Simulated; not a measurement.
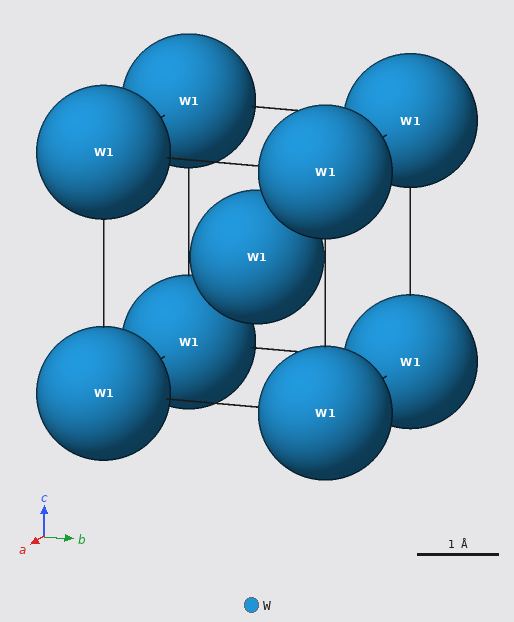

Fig. 1: The structure as given in the input (spheres-only view of the cell 2 times as large as that of the calculation, set on its symmetry axes, seen slightly off an axis; atoms are numbered from 1 in the order of the input).

**Two runs on W**

System: W (1 atom in the cell).
Method of run A: DFT PBE, scalar-relativistic, plane waves, PAW, no spin polarisation.

The structure derives from an entry of the Crystallography Open Database. Text and figures count atoms from 1; the logs count them from 0 in places.

## The input, run A
```yaml
crystal:
  lattice:
    - [-1.469516, 1.469516, 1.533408]
    - [1.469516, -1.469516, 1.533408]
    - [1.469516, 1.469516, -1.533408]
  atoms:
    - { symbol: W, position: [0.0, 0.0, 0.0] }
basis:
  ecutwfc: 420
kpoints:
  mp_grid: { grid: [20, 20, 20] }
hamiltonian:
  xc: pbe
scf:
  occupations: { method: gaussian, width: 0.15 }
output:
  forces: true
  stress: true
  eigenvalues: true
```

Launched with:
```bash
dft run input.yaml --threads 1 --pin off --max-ram 2560MiB --backend cpu --events-out ev --progress --plain --runs-dir out
```

Hardware: 1 thread of Arm Neoverse V2, 24 GiB of memory available, shared host.

## Output, shortened to warnings, some set-up lines, iterations and results (run A)
```
Basis set: ecut = 420 eV, 257 PW (Γ), exchange–correlation on 36×36×36 points (8 copies of the dense FFT grid, shifted against one another)
Symmetry: 16 space group operations
k-points: 641 of 8000
Initial density: superposition of atomic densities (neutral atoms: chi_scale 0, normalization atom), corrected by the library's trained network
[...]
SCF iter   1: F=—  HF=-10384.120964 eV  |F-HF|=—  |Δ(HF+E_count)|=         —  Δρ=3.41e-3  dr2=4.80e-4  ethr=1.77e-3  ⟨swp⟩=5.0  Hψ=37141  notcnv=0
SCF iter   2: F=—  HF=-10384.120684 eV  |F-HF|=—  |Δ(HF+E_count)|=   2.80e-4  Δρ=1.65e-3  dr2=9.96e-5  ethr=3.43e-6  ⟨swp⟩=2.0  Hψ=14207  notcnv=0
SCF iter   3: F=—  HF=-10384.120721 eV  |F-HF|=—  |Δ(HF+E_count)|=   3.65e-5  Δρ=2.64e-4  dr2=7.09e-6  ethr=7.11e-7  ⟨swp⟩=2.4  Hψ=11771  notcnv=0
SCF iter   4: F=—  HF=-10384.120718 eV  |F-HF|=—  |Δ(HF+E_count)|=   2.71e-6  Δρ=7.94e-5  dr2=4.56e-7  ethr=5.07e-8  ⟨swp⟩=3.0  Hψ=10991  notcnv=0
SCF iter   5: F=-10384.120718 eV  HF=-10384.120718 eV  |F-HF|=4.29e-8  |Δ(HF+E_count)|=   7.37e-8  Δρ=2.14e-5  dr2=5.30e-8  ethr=3.25e-9  ⟨swp⟩=2.0  Hψ=11367  notcnv=0
SCF iter   6: F=-10384.120718 eV  HF=-10384.120718 eV  |F-HF|=2.24e-9  |Δ(HF+E_count)|=   2.36e-8  Δρ=4.89e-6  dr2=2.79e-9  ethr=3.79e-10  ⟨swp⟩=2.2  Hψ=24496  notcnv=0
SCF 1 converged in 6 iterations: F = -10384.120718 eV  dr2 = 2.79e-9
SCF converged after 6 iterations
Free energy (F): -10384.120718 eV
Harris-Foulkes:  -10384.120718 eV  (|F-HF|=2.24e-9)
Internal energy: -10384.116471 eV  (E = F + TS)
E sigma→0 (E₀):  -10384.118594 eV
Entropy (-TS):   -0.004247 eV (-4.247 meV/atom)
Fermi energy:    27.707603 eV
--- Per-component energies (eV) ---
  E_band       = -14.212845
  E_kinetic    = 461.176143
  E_local      = -473.035975  (includes V_loc(G=0)·N_el)
  E_nonlocal   = 1.776226
  E_hartree    = 182.788867
  E_xc         = -270.540051
  E_vxc        = -243.558823  (∫ρ·V_xc dr)
  E_paw        = -8563.576039  (= ΣΔE_a)
  E_vpaw       = -126.146678  (= ΣTr[D̂ρ^β])
  E_aug_tail   = -0.000060  (compensation charges beyond the density's cutoff)
  E_ewald      = -1722.705582
  E_smearing   = -0.004247  (= −TS)
  E_closure    = 0.000000  (closes the sum)
  Σ components = -10384.120718   (vs F -10384.120718, Δ=0.00e0)
--- Forces (eV/Å), atoms counted from 1 ---
  atom   1  W      0.00000000     0.00000000     0.00000000
  max |Σ_I F_I| component: 3.94e-31 eV/Å
--- Stress (GPa, compression-positive) ---
       96.608710       0.000000      -0.000000
        0.000000      96.608710       0.000000
       -0.000000      -0.000000      76.055328
  P = ⅓ Tr σ = 89.7576 GPa (897.576 kbar)
```

The input of run B differs as follows (lines with − go, lines with + come):
```diff
+  mixing: { algorithm: anderson, beta: 0.001, ndim: 1 }
+  max_iter: 50
```

What does this change do to the results?

Both reach the same energy, so the change doesn't alter the result. The SCF takes 34 iterations against 6. On the same kind of shared host run B took about 4.2 times as long.

## Output, shortened to warnings, some set-up lines, iterations and results (run B)
```
Basis set: ecut = 420 eV, 257 PW (Γ), exchange–correlation on 36×36×36 points (8 copies of the dense FFT grid, shifted against one another)
Symmetry: 16 space group operations
k-points: 641 of 8000
Initial density: superposition of atomic densities (neutral atoms: chi_scale 0, normalization atom), corrected by the library's trained network
[...]
SCF iter   1: F=—  HF=-10384.120964 eV  |F-HF|=—  |Δ(HF+E_count)|=         —  Δρ=3.41e-3  dr2=4.80e-4  ethr=1.77e-3  ⟨swp⟩=5.0  Hψ=37141  notcnv=0
SCF iter   2: F=—  HF=-10384.120630 eV  |F-HF|=—  |Δ(HF+E_count)|=   3.34e-4  Δρ=3.43e-3  dr2=4.71e-4  ethr=3.43e-6  ⟨swp⟩=2.0  Hψ=14094  notcnv=0
SCF iter   3: F=—  HF=-10384.120631 eV  |F-HF|=—  |Δ(HF+E_count)|=   1.35e-6  Δρ=3.43e-3  dr2=4.71e-4  ethr=3.37e-6  ⟨swp⟩=1.0  Hψ=7007  notcnv=0
SCF iter   4: F=—  HF=-10384.120631 eV  |F-HF|=—  |Δ(HF+E_count)|=   2.74e-7  Δρ=3.43e-3  dr2=4.70e-4  ethr=3.36e-6  ⟨swp⟩=1.0  Hψ=7007  notcnv=0
SCF iter   5: F=—  HF=-10384.120631 eV  |F-HF|=—  |Δ(HF+E_count)|=   1.24e-7  Δρ=3.42e-3  dr2=4.69e-4  ethr=3.36e-6  ⟨swp⟩=1.0  Hψ=7007  notcnv=0
[... 25 lines ...]
SCF iter  31: F=—  HF=-10384.120634 eV  |F-HF|=—  |Δ(HF+E_count)|=   2.27e-7  Δρ=3.33e-3  dr2=4.43e-4  ethr=3.17e-6  ⟨swp⟩=1.2  Hψ=17150  notcnv=0
SCF iter  32: F=—  HF=-10384.120719 eV  |F-HF|=—  |Δ(HF+E_count)|=   8.47e-5  Δρ=2.35e-4  dr2=2.98e-6  ethr=3.16e-6  ⟨swp⟩=2.1  Hψ=58069  notcnv=0
SCF iter  33: F=-10384.120718 eV  HF=-10384.120718 eV  |F-HF|=1.82e-8  |Δ(HF+E_count)|=   1.02e-6  Δρ=1.54e-5  dr2=2.51e-8  ethr=7.14e-10  ⟨swp⟩=3.3  Hψ=28012  notcnv=0
SCF iter  34: F=-10384.120718 eV  HF=-10384.120718 eV  |F-HF|=1.82e-8  |Δ(HF+E_count)|=    0.00e0  Δρ=1.54e-5  dr2=2.51e-8  ethr=1.79e-10  ⟨swp⟩=2.6  Hψ=27674  notcnv=0
SCF 1 converged in 34 iterations: F = -10384.120718 eV  dr2 = 2.51e-8
SCF converged after 34 iterations
Free energy (F): -10384.120718 eV
Harris-Foulkes:  -10384.120718 eV  (|F-HF|=1.82e-8)
Internal energy: -10384.116471 eV  (E = F + TS)
E sigma→0 (E₀):  -10384.118594 eV
Entropy (-TS):   -0.004247 eV (-4.247 meV/atom)
Fermi energy:    27.707552 eV
--- Per-component energies (eV) ---
  E_band       = -14.214371
  E_kinetic    = 461.176995
  E_local      = -473.037776  (includes V_loc(G=0)·N_el)
  E_nonlocal   = 1.776574
  E_hartree    = 182.789901
  E_xc         = -270.540176
  E_vxc        = -243.558945  (∫ρ·V_xc dr)
  E_paw        = -8563.576346  (= ΣΔE_a)
  E_vpaw       = -126.146896  (= ΣTr[D̂ρ^β])
  E_aug_tail   = -0.000060  (compensation charges beyond the density's cutoff)
  E_ewald      = -1722.705582
  E_smearing   = -0.004247  (= −TS)
  E_closure    = -0.000000  (closes the sum)
  Σ components = -10384.120718   (vs F -10384.120718, Δ=0.00e0)
--- Forces (eV/Å), atoms counted from 1 ---
  atom   1  W      0.00000000     0.00000000    -0.00000000
  max |Σ_I F_I| component: 7.89e-31 eV/Å
--- Stress (GPa, compression-positive) ---
       96.608017       0.000000      -0.000000
        0.000000      96.608017      -0.000000
       -0.000000      -0.000000      76.054355
  P = ⅓ Tr σ = 89.7568 GPa (897.568 kbar)
```

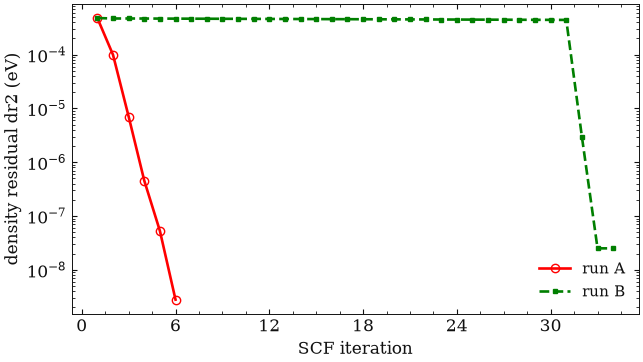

Fig. 2: Convergence of the two runs: density residual dr2 against the SCF iteration. Run A takes 6 iterations in all, and run B takes 34.

## The two runs side by side

| quantity | run A | run B |
| --- | --- | --- |
| outcome | converged | converged |
| free energy per atom (eV) | −10384.1207 | −10384.1207 |
| energy per atom, smearing taken to zero (eV) | −10384.1186 | −10384.1186 |
| gap on the mesh (eV) | 0.00 | 0.00 |
| pressure (GPa) | 89.76 | 89.76 |
| largest force (eV/Å) | 0.000 | 0.000 |
| SCF iterations | 6 | 34 |
| irreducible k-points | 641 | 641 |
| plane waves at Γ | 257 | 257 |
| wall time (shared host) | 4.5 s | 19 s |

For run A: Spin–orbit coupling is left out, which matters for W. The cell is under a pressure of 90 GPa at this level, so it is not at its volume of zero pressure. For run B: This input holds a deliberate fault: mixing far too weak (`scf.mixing`). It hardly changed the energy here: the run converged to that of the sound run within 1 meV per atom.
